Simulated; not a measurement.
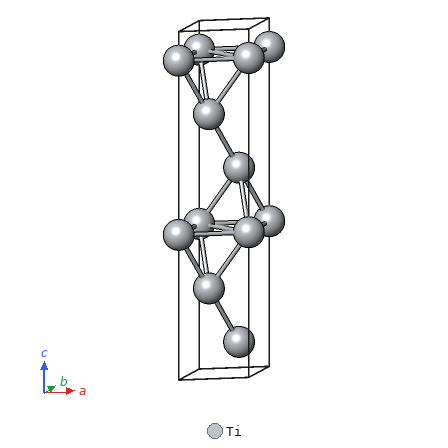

System: Ti, space group Fm-3m (No. 225). The picture shows the cell.

The given structure:
```xyz
6
Lattice="2.0300 -2.0300 0.0000 2.0300 0.0000 -2.0300 8.1200 8.1200 8.1200" Properties=species:S:1:pos:R:3 pbc="T T T"
Ti    3.3832   -0.6768   -0.6768
Ti    7.4432    7.4432    7.4432
Ti    3.3832    1.3532    1.3532
Ti    7.4432    3.3832    3.3832
Ti    3.3832    3.3832    3.3832
Ti    7.4432    5.4132    5.4132
```

Computed with an electronic-structure code: rigid slide of a crystal across a plane by tilting cell vector c, one fault a cell, unrelaxed, by plane-wave density functional theory with PAW datasets, free energies less that of the undisturbed cell; scalar-relativistic. Level: r2SCAN, no spin polarisation.

- wave cutoff: 500 eV
- k mesh: 19×19×4
- occupations: Gaussian
- smearing width: 0.15 eV
- k shift: (0, 0, 0) (mesh steps)
- start: as given
- height of the cut: 0 (fraction of cell vector c)
- slip vector: (1, 1) (multiples of cell vectors a and b)

Predict the fault energy against slip. The slip takes the values 0.0000, 0.0833, 0.1667, 0.3333, 0.5000, 0.6667, 0.8333.

The highest fault energy among the points, a lower bound to the barrier to rigid slip along this vector, is 708 mJ/m² at slip 0.333; at slip 0.667 the energy lies below that of the undisturbed crystal (−247 mJ/m²), which is therefore not the lowest state along this slip.

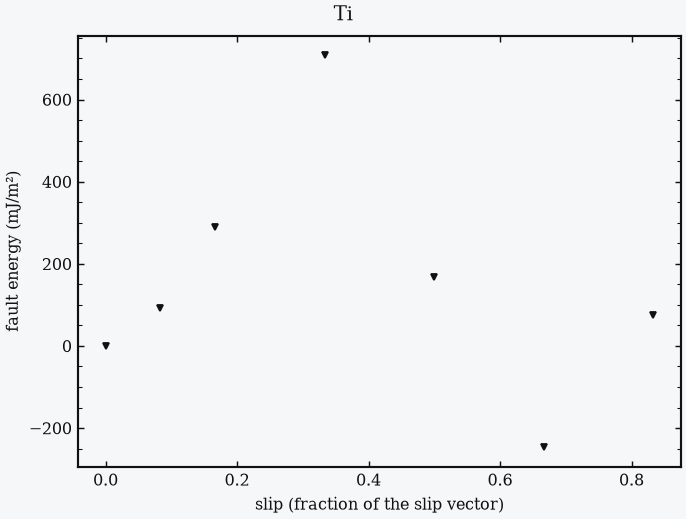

Caveats: reference crystal is not relaxed.

Time and hardware: 7 of the runs behind this (r2SCAN single point; inputs of 6 atoms) needed 44 s to 1.9 min of wall time each (median 1.7 min), on 2 threads of virtual AMD Turin (Zen 5). Launch command: `dft run input.yaml --threads 2 --pin off --max-ram 5120MiB --backend cpu --events-out ev --progress --plain --runs-dir out`. The hosts were shared, so the times are rough. The program was a development build.
